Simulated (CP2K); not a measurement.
# CuAu (R-3m) in CP2K: equation of state

How stiff is CuAu in PBE, and what volume does it want? The cell is scaled to several volumes.

Program: CP2K 2026.2. These are calculated values, not measurements. Logs are shortened: lines on timing, memory, paths and dates and some standing lists are left out, and cuts for length are marked.

### Step 1. The crystal as given

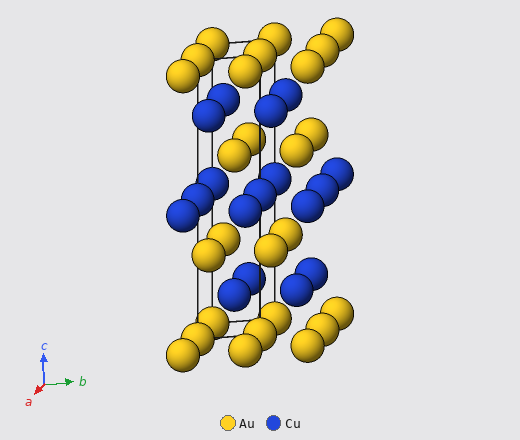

The structure, seen slightly off an axis (gold amber, copper blue).

The cell comes from a database or a generator and needn't be the stable form of this composition.

### Step 2. Single point, PBE, 15.35 Å³/atom

The input, cuau_eos.inp:

```
&GLOBAL
  PROJECT cuau_eos
  RUN_TYPE ENERGY_FORCE
  PRINT_LEVEL LOW
&END GLOBAL
&FORCE_EVAL
  METHOD QS
  STRESS_TENSOR ANALYTICAL
  &DFT
    BASIS_SET_FILE_NAME BASIS_MOLOPT_UZH
    POTENTIAL_FILE_NAME POTENTIAL_UZH
    &MGRID
      CUTOFF 500
      REL_CUTOFF 60
      NGRIDS 4
    &END MGRID
    &QS
      METHOD GPW
      EPS_DEFAULT 1.0E-10
    &END QS
    &KPOINTS
      SCHEME MONKHORST-PACK 11 11 11
      GAMMA_CENTERED T
      SYMMETRY T
      SYMMETRY_BACKEND SPGLIB
    &END KPOINTS
    &SCF
      SCF_GUESS ATOMIC
      EPS_SCF 1.0E-6
      MAX_SCF 100
      ADDED_MOS 16
      CHOLESKY OFF
      EPS_EIGVAL 1.0E-7
      &DIAGONALIZATION ON
        ALGORITHM STANDARD
      &END DIAGONALIZATION
      &MIXING ON
        METHOD BROYDEN_MIXING
        ALPHA 0.4
        BETA 1.5
        NBUFFER 8
      &END MIXING
      &SMEAR ON
        METHOD FERMI_DIRAC
        ELECTRONIC_TEMPERATURE [K] 580.226
      &END SMEAR
    &END SCF
    &XC
      &XC_FUNCTIONAL PBE
      &END XC_FUNCTIONAL
    &END XC
    &PRINT
      &KPOINTS ON
      &END KPOINTS
      &MULLIKEN ON
      &END MULLIKEN
      &MO ON
        ENERGIES T
        OCCUPATION_NUMBERS T
        &EACH
          QS_SCF 0
        &END EACH
        ADD_LAST NUMERIC
      &END MO
    &END PRINT
  &END DFT
  &SUBSYS
    &CELL
      ABC 4.5707264522 4.5707264523 4.5707264522
      ALPHA_BETA_GAMMA 36.8082289538 36.8082289537 36.8082289542
      PERIODIC XYZ
    &END CELL
    &COORD
      Au  0.0000000000 0.0000000000 0.0000000000
      Cu  5.9448940126 1.9780771867 1.2264470233
    &END COORD
    &KIND Au
      BASIS_SET TZVP-MOLOPT-PBE-GTH-q11
      POTENTIAL GTH-PBE-q11
    &END KIND
    &KIND Cu
      BASIS_SET TZVP-MOLOPT-PBE-GTH-q11
      POTENTIAL GTH-PBE-q11
    &END KIND
    &PRINT
      &ATOMIC_COORDINATES ON
      &END ATOMIC_COORDINATES
      &CELL ON
      &END CELL
      &SYMMETRY ON
      &END SYMMETRY
    &END PRINT
  &END SUBSYS
  &PRINT
    &FORCES ON
    &END FORCES
    &STRESS_TENSOR ON
    &END STRESS_TENSOR
  &END PRINT
&END FORCE_EVAL
```

Potentials or basis: POTENTIAL_UZH Au GTH-PBE-q11, Cu GTH-PBE-q11; TZVP-MOLOPT-PBE-GTH basis.

Started as:

```
> OMP_NUM_THREADS=1 cp2k.psmp -i cuau_eos.inp -o cuau_eos.out
```

cuau_eos.out:

```text

 CP2K| version string:                                       CP2K version 2026.2
 CP2K| Input file name                                              cuau_eos.inp

 GLOBAL| Force Environment number                                              1
 GLOBAL| Basis set file name                                    BASIS_MOLOPT_UZH
 GLOBAL| Potential file name                                       POTENTIAL_UZH
 GLOBAL| MM Potential file name                                     MM_POTENTIAL
 GLOBAL| Coordinate file name                                      __STD_INPUT__
 GLOBAL| Method name                                                        CP2K
 GLOBAL| Project name                                                   cuau_eos
 GLOBAL| Run type                                                   ENERGY_FORCE
 GLOBAL| FFT library                                                       FFTW3
 GLOBAL| Diagonalization library                                       ScaLAPACK
 GLOBAL| Cholesky decomposition library                                ScaLAPACK
 GLOBAL| DGEMM library                                                      BLAS
 GLOBAL| Direct generalized diagonalization requested                          F
 GLOBAL| Matrix multiplication library                                 ScaLAPACK
 GLOBAL| Global print level                                                  LOW
 GLOBAL| Total number of message passing processes                             1
 GLOBAL| Number of threads for this process                                    1
 GLOBAL| CPU model name                                 Intel(R) Xeon(R) 6975P-C

 CELL| Volume [angstrom^3]:                                            30.702698
 CELL| Vector a [angstrom]:       4.571     0.000     0.000   |a| =     4.570726
 CELL| Vector b [angstrom]:       3.660     2.738     0.000   |b| =     4.570726
 CELL| Vector c [angstrom]:       3.660     1.218     2.453   |c| =     4.570726
 CELL| Angle (b,c), alpha [degree]:                                    36.808229
 CELL| Angle (a,c), beta  [degree]:                                    36.808229
 CELL| Angle (a,b), gamma [degree]:                                    36.808229
 CELL| Numerically orthorhombic:                                              NO
 CELL| Periodicity                                                           XYZ

 CELL_REF| Volume [angstrom^3]:                                        30.702698
 CELL_REF| Vector a [angstrom     4.571     0.000     0.000   |a| =     4.570726
 CELL_REF| Vector b [angstrom     3.660     2.738     0.000   |b| =     4.570726
 CELL_REF| Vector c [angstrom     3.660     1.218     2.453   |c| =     4.570726
 CELL_REF| Angle (b,c), alpha [degree]:                                36.808229
 CELL_REF| Angle (a,c), beta  [degree]:                                36.808229
 CELL_REF| Angle (a,b), gamma [degree]:                                36.808229
 CELL_REF| Numerically orthorhombic:                                          NO
 CELL_REF| Periodicity                                                       XYZ

 GENERATE|  Preliminary Number of Bonds generated:                             0
 GENERATE|  Achieved consistency in connectivity generation.

 *******************************************************************************
 *******************************************************************************
 **            Copyright (C) by CP2K developers group (2000-2026)             **
 *******************************************************************************

 TOTAL NUMBERS AND MAXIMUM NUMBERS

  Total number of            - Atomic kinds:                                   2
                             - Atoms:                                          2
                             - Shell sets:                                     2
                             - Shells:                                        20
                             - Primitive Cartesian functions:                 12
[... 37 lines left out ...]
     7 Broy./Diag. 0.40E+00   17.7     0.00866697       -80.8922209915 -7.11E-02
     8 Broy./Diag. 0.40E+00   18.2     0.00221990       -80.9355951163 -4.34E-02
     9 Broy./Diag. 0.40E+00   18.5     0.00111750       -80.9332622406  2.33E-03
    10 Broy./Diag. 0.40E+00   19.3     0.00021618       -80.9307591699  2.50E-03
    11 Broy./Diag. 0.40E+00   19.5     0.00003803       -80.9301735671  5.86E-04
    12 Broy./Diag. 0.40E+00   19.3     0.00006217       -80.9303991659 -2.26E-04
    13 Broy./Diag. 0.40E+00   19.2     0.00001868       -80.9303908098  8.36E-06
    14 Broy./Diag. 0.40E+00   18.7     0.00000130       -80.9303882366  2.57E-06
    15 Broy./Diag. 0.40E+00   19.7     0.00000028       -80.9303895886 -1.35E-06

  *** SCF run converged in    15 steps ***

  Electronic density on regular grids:        -21.9999999848        0.0000000152
  Core density on regular grids:               21.9999999970       -0.0000000030
  Total charge density on r-space grids:        0.0000000121
  Total charge density g-space grids:           0.0000000121

  Overlap energy of the core charge distribution:               0.00000002053386
  Self energy of the core charge distribution:               -122.45744886512577
  Core Hamiltonian energy:                                     40.53382191656034
  Hartree energy:                                              13.95497337417049
  Exchange-correlation energy:                                -12.96144294914845
  Electronic entropic energy:                                  -0.00029308560143
  Fermi energy:                                                 0.30224529810272

  Total energy:                                               -80.93038958861250
  Total energy (extrapolated to T->0):                        -80.93024304581178

 MO| EIGENVALUES AND OCCUPATION NUMBERS FOR K POINT 1
 MO|
 MO|  Index      Eigenvalue [a.u.]        Eigenvalue [eV]             Occupation
 MO|      1              -0.003137              -0.085373               2.000000
 MO|      2               0.072659               1.977153               2.000000
 MO|      3               0.128010               3.483336               2.000000
 MO|      4               0.128010               3.483337               2.000000
 MO|      5               0.130071               3.539416               2.000000
 MO|      6               0.179606               4.887333               2.000000
[... 454 lines left out ...]
 MO|     26               1.493926              40.651793               0.000000
 MO|     27               1.520381              41.371664               0.000000
 MO| Sum:                                                              23.999964
 MO| E(Fermi):            0.302245 a.u.          8.224513 eV
 MO| Band gap:            0.047944 a.u.          1.304621 eV

 [... the levels of further k-points ...]

 !-----------------------------------------------------------------------------!
                     Mulliken Population Analysis

 #  Atom  Element  Kind  Atomic population                           Net charge
       1     Au       1         10.782206                              0.217794
       2     Cu       2         11.217794                             -0.217794
 # Total charge                             22.000000                 -0.000000

 !-----------------------------------------------------------------------------!

 ENERGY| Total FORCE_EVAL ( QS ) energy [hartree]            -80.930390003929659

 FORCES| Atomic forces [hartree/bohr]
 FORCES|   Atom     x               y               z               |f|
 FORCES|      1 -1.77630430E-12 -7.05941789E-13 -1.34259106E-12   2.33584278E-12
 FORCES|      2  1.76886703E-12  7.05666687E-13  1.28322915E-12   2.29641745E-12
 FORCES| Sum    -7.43726462E-15 -2.75102605E-16 -5.93619038E-14
 FORCES| Total atomic force                                       5.98266179E-14

 STRESS| Analytical stress tensor [bar]
 STRESS|                        x                   y                   z
 STRESS|      x        3.57094470685E+04   3.93447250084E+03   2.43923111778E+03
 STRESS|      y        3.93447250084E+03   2.51937672450E+04   8.11837545931E+02
 STRESS|      z        2.43923111778E+03   8.11837545931E+02   2.43889634905E+04
 STRESS| 1/3 Trace                                             2.84307259347E+04
 STRESS| Determinant                                           2.14062702018E+13

 STRESS| Eigenvectors and eigenvalues of the analytical stress tensor [bar]
 STRESS|                        1                   2                   3
 STRESS| Eigenvalues   2.38846066494E+04   2.38857678764E+04   3.75218032781E+04
 STRESS|      x          -0.275723859685     -0.238493606550      0.931180515708
 STRESS|      y           0.943290320035      0.119186138489      0.309835499128
 STRESS|      z          -0.184877595528      0.963802606360      0.192106248324
```

Wall time 5.3 min (1 thread of Intel Xeon 6975P-C (Granite Rapids), shared host); peak memory 0.63 GiB.

What came out:

| Property | Result |
| --- | --- |
| Free energy | -2202.2279 eV |
| Pressure | 2.8 GPa |
| Band gap on the k mesh | none (metal or under the smearing width) |
| Mulliken charges | Au +0.22; Cu -0.22 e |

Caveat: Mulliken charges move with the basis; with these potentials and basis sets, volumes of gold and of layered tellurides can stand 1.5 % and more from those of plane-wave programs; the basis of atomic orbitals isn't converged, which shifts pressures, moduli and gaps.

### Step 3. Single point, PBE, 15.04 Å³/atom (volume scaled by 0.98)

cuau_eos.inp: that of step 2 with these lines changed.

```diff
@@ -11,2 +11,3 @@
     POTENTIAL_FILE_NAME POTENTIAL_UZH
+    WFN_RESTART_FILE_NAME previous-RESTART.kp
     &MGRID
@@ -27,3 +28,3 @@
     &SCF
-      SCF_GUESS ATOMIC
+      SCF_GUESS RESTART
       EPS_SCF 1.0E-6
@@ -68,4 +69,4 @@
     &CELL
-      ABC 4.5707264522 4.5707264523 4.5707264522
-      ALPHA_BETA_GAMMA 36.8082289538 36.8082289537 36.8082289542
+      ABC 4.5400495114 4.5400495115 4.5400495114
+      ALPHA_BETA_GAMMA 36.8082289543 36.8082289538 36.8082289546
       PERIODIC XYZ
@@ -74,3 +75,3 @@
       Au  0.0000000000 0.0000000000 0.0000000000
-      Cu  5.9448940126 1.9780771867 1.2264470233
+      Cu  5.9049941928 1.9648011008 1.2182155873
     &END COORD
```

Potentials or basis: POTENTIAL_UZH Au GTH-PBE-q11, Cu GTH-PBE-q11; TZVP-MOLOPT-PBE-GTH basis.

Started as:

```
> OMP_NUM_THREADS=1 cp2k.psmp -i cuau_eos.inp -o cuau_eos.out
```

It took 5.2 min on 1 thread of Intel Xeon 6975P-C (Granite Rapids), shared host; peak memory 0.63 GiB.

Results (log left out):

```
Free energy            : -2202.2110 eV
Pressure               : 6.0 GPa
Band gap on the k mesh : none (metal or under the smearing width)
Mulliken charges       : Au +0.23; Cu -0.23 e
```

Caveat: Mulliken charges move with the basis; with these potentials and basis sets, volumes of gold and of layered tellurides can stand 1.5 % and more from those of plane-wave programs; the basis of atomic orbitals isn't converged, which shifts pressures, moduli and gaps.

### Step 4. Single point, PBE, 15.66 Å³/atom (volume scaled by 1.02)

cuau_eos.inp: that of step 3 with these lines changed.

```diff
@@ -69,4 +69,4 @@
     &CELL
-      ABC 4.5400495114 4.5400495115 4.5400495114
-      ALPHA_BETA_GAMMA 36.8082289543 36.8082289538 36.8082289546
+      ABC 4.6009970460 4.6009970460 4.6009970460
+      ALPHA_BETA_GAMMA 36.8082289539 36.8082289545 36.8082289541
       PERIODIC XYZ
@@ -75,3 +75,3 @@
       Au  0.0000000000 0.0000000000 0.0000000000
-      Cu  5.9049941928 1.9648011008 1.2182155873
+      Cu  5.9842653190 1.9911774174 1.2345694258
     &END COORD
```

Started as:

```
> OMP_NUM_THREADS=1 cp2k.psmp -i cuau_eos.inp -o cuau_eos.out
```

Run time: 5.6 min. Hardware: 1 thread of Intel Xeon 6975P-C (Granite Rapids), shared host; peak memory 0.62 GiB.

Results (log left out):

```yaml
Free_energy: -2202.2333 eV
Pressure: 0.0 GPa
Band_gap_on_the_k_mesh: none (metal or under the smearing width)
Mulliken_charges: Au +0.20; Cu -0.20 e
```

Caveat: Mulliken charges move with the basis; with these potentials and basis sets, volumes of gold and of layered tellurides can stand 1.5 % and more from those of plane-wave programs; the basis of atomic orbitals isn't converged, which shifts pressures, moduli and gaps.

### Step 5. Single point, PBE, 14.74 Å³/atom (volume scaled by 0.96)

cuau_eos.inp: that of step 4 with these lines changed.

```diff
@@ -69,4 +69,4 @@
     &CELL
-      ABC 4.6009970460 4.6009970460 4.6009970460
-      ALPHA_BETA_GAMMA 36.8082289539 36.8082289545 36.8082289541
+      ABC 4.5089523060 4.5089523060 4.5089523059
+      ALPHA_BETA_GAMMA 36.8082289543 36.8082289535 36.8082289545
       PERIODIC XYZ
@@ -75,3 +75,3 @@
       Au  0.0000000000 0.0000000000 0.0000000000
-      Cu  5.9842653190 1.9911774174 1.2345694258
+      Cu  5.8645477578 1.9513431367 1.2098713830
     &END COORD
```

Started as:

```
> OMP_NUM_THREADS=1 cp2k.psmp -i cuau_eos.inp -o cuau_eos.out
```

Wall time 5.6 min (1 thread of Intel Xeon 6975P-C (Granite Rapids), shared host); peak memory 0.63 GiB.

It converged, with:

```
Free energy            : -2202.1810 eV
Pressure               : 9.7 GPa
Band gap on the k mesh : none (metal or under the smearing width)
Mulliken charges       : Au +0.25; Cu -0.25 e
```

Caveat: Mulliken charges move with the basis; with these potentials and basis sets, volumes of gold and of layered tellurides can stand 1.5 % and more from those of plane-wave programs; the basis of atomic orbitals isn't converged, which shifts pressures, moduli and gaps.

### Step 6. Single point, PBE, 15.97 Å³/atom (volume scaled by 1.04)

cuau_eos.inp: that of step 5 with these lines changed.

```diff
@@ -69,4 +69,4 @@
     &CELL
-      ABC 4.5089523060 4.5089523060 4.5089523059
-      ALPHA_BETA_GAMMA 36.8082289543 36.8082289535 36.8082289545
+      ABC 4.6308744873 4.6308744874 4.6308744874
+      ALPHA_BETA_GAMMA 36.8082289540 36.8082289539 36.8082289545
       PERIODIC XYZ
@@ -75,3 +75,3 @@
       Au  0.0000000000 0.0000000000 0.0000000000
-      Cu  5.8645477578 1.9513431367 1.2098713830
+      Cu  6.0231252735 2.0041075032 1.2425863350
     &END COORD
```

Potentials or basis: POTENTIAL_UZH Au GTH-PBE-q11, Cu GTH-PBE-q11; TZVP-MOLOPT-PBE-GTH basis.

Started as:

```
> OMP_NUM_THREADS=1 cp2k.psmp -i cuau_eos.inp -o cuau_eos.out
```

Wall time 5.9 min (1 thread of Intel Xeon 6975P-C (Granite Rapids), shared host); peak memory 0.64 GiB.

Results (log left out):

```yaml
Free_energy: -2202.2285 eV
Pressure: -2.5 GPa
Band_gap_on_the_k_mesh: none (metal or under the smearing width)
Mulliken_charges: Au +0.19; Cu -0.19 e
```

Caveat: Mulliken charges move with the basis; with these potentials and basis sets, volumes of gold and of layered tellurides can stand 1.5 % and more from those of plane-wave programs; the basis of atomic orbitals isn't converged, which shifts pressures, moduli and gaps.

### Step 7. Single point, PBE, 14.43 Å³/atom (volume scaled by 0.94)

cuau_eos.inp: that of step 6 with these lines changed.

```diff
@@ -69,4 +69,4 @@
     &CELL
-      ABC 4.6308744873 4.6308744874 4.6308744874
-      ALPHA_BETA_GAMMA 36.8082289540 36.8082289539 36.8082289545
+      ABC 4.4774201393 4.4774201394 4.4774201394
+      ALPHA_BETA_GAMMA 36.8082289542 36.8082289533 36.8082289543
       PERIODIC XYZ
@@ -75,3 +75,3 @@
       Au  0.0000000000 0.0000000000 0.0000000000
-      Cu  6.0231252735 2.0041075032 1.2425863350
+      Cu  5.8235355925 1.9376969340 1.2014104672
     &END COORD
```

Started as:

```
> OMP_NUM_THREADS=1 cp2k.psmp -i cuau_eos.inp -o cuau_eos.out
```

It took 6.7 min on 1 thread of Intel Xeon 6975P-C (Granite Rapids), shared host; peak memory 0.64 GiB.

It converged, with:

- Free energy: -2202.1362 eV
- Pressure: 13.8 GPa
- Band gap on the k mesh: none (metal or under the smearing width)
- Mulliken charges: Au +0.27; Cu -0.27 e

Caveat: Mulliken charges move with the basis; with these potentials and basis sets, volumes of gold and of layered tellurides can stand 1.5 % and more from those of plane-wave programs; the basis of atomic orbitals isn't converged, which shifts pressures, moduli and gaps.

### Step 8. Single point, PBE, 16.27 Å³/atom (volume scaled by 1.06)

cuau_eos.inp: that of step 7 with these lines changed.

```diff
@@ -69,4 +69,4 @@
     &CELL
-      ABC 4.4774201393 4.4774201394 4.4774201394
-      ALPHA_BETA_GAMMA 36.8082289542 36.8082289533 36.8082289543
+      ABC 4.6603712984 4.6603712986 4.6603712985
+      ALPHA_BETA_GAMMA 36.8082289545 36.8082289536 36.8082289544
       PERIODIC XYZ
@@ -75,3 +75,3 @@
       Au  0.0000000000 0.0000000000 0.0000000000
-      Cu  5.8235355925 1.9376969340 1.2014104672
+      Cu  6.0614901632 2.0168728633 1.2505011110
     &END COORD
```

Started as:

```
> OMP_NUM_THREADS=1 cp2k.psmp -i cuau_eos.inp -o cuau_eos.out
```

Run time: 5.3 min. Hardware: 1 thread of Intel Xeon 6975P-C (Granite Rapids), shared host; peak memory 0.61 GiB.

It converged, with:

```
Free energy            : -2202.2148 eV
Pressure               : -4.6 GPa
Band gap on the k mesh : none (metal or under the smearing width)
Mulliken charges       : Au +0.18; Cu -0.18 e
```

Caveat: Mulliken charges move with the basis; with these potentials and basis sets, volumes of gold and of layered tellurides can stand 1.5 % and more from those of plane-wave programs; the basis of atomic orbitals isn't converged, which shifts pressures, moduli and gaps.

### Step 9. Equation of state, PBE

Potentials or basis: POTENTIAL_UZH Au GTH-PBE-q11, Cu GTH-PBE-q11; TZVP-MOLOPT-PBE-GTH basis.

No new run: the results of the series are fitted here.

Results:

```
Equilibrium volume                        : 15.66 Å³/atom
Bulk modulus at fixed shape and positions : 135 GPa
Pressure derivative of the bulk modulus   : 5.5
```

Energy against volume, from the lowest point:
| volume (Å³/atom) | energy (meV/atom) |
| --- | --- |
| 14.430 | 48.56 |
| 14.737 | 26.14 |
| 15.044 | 11.14 |
| 15.351 | 2.69 |
| 15.658 | 0.00 |
| 15.965 | 2.38 |
| 16.272 | 9.22 |

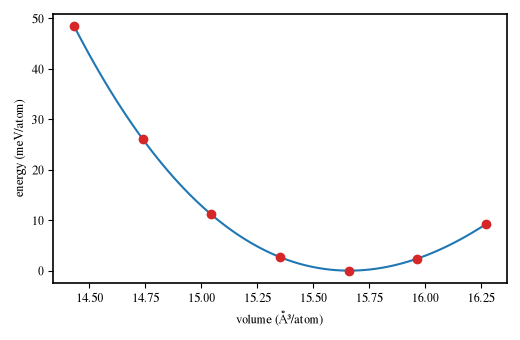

The points and the Birch-Murnaghan fit.

Caveat: with these potentials and basis sets, volumes of gold and of layered tellurides can stand 1.5 % and more from those of plane-wave programs; the cell was scaled at fixed shape and fractional positions, which overstates the stiffness of a crystal with free parameters, most of all of layers and chains; the basis of atomic orbitals isn't converged, which shifts pressures, moduli and gaps. The run has no spin-orbit coupling, so splittings on Au are missing.
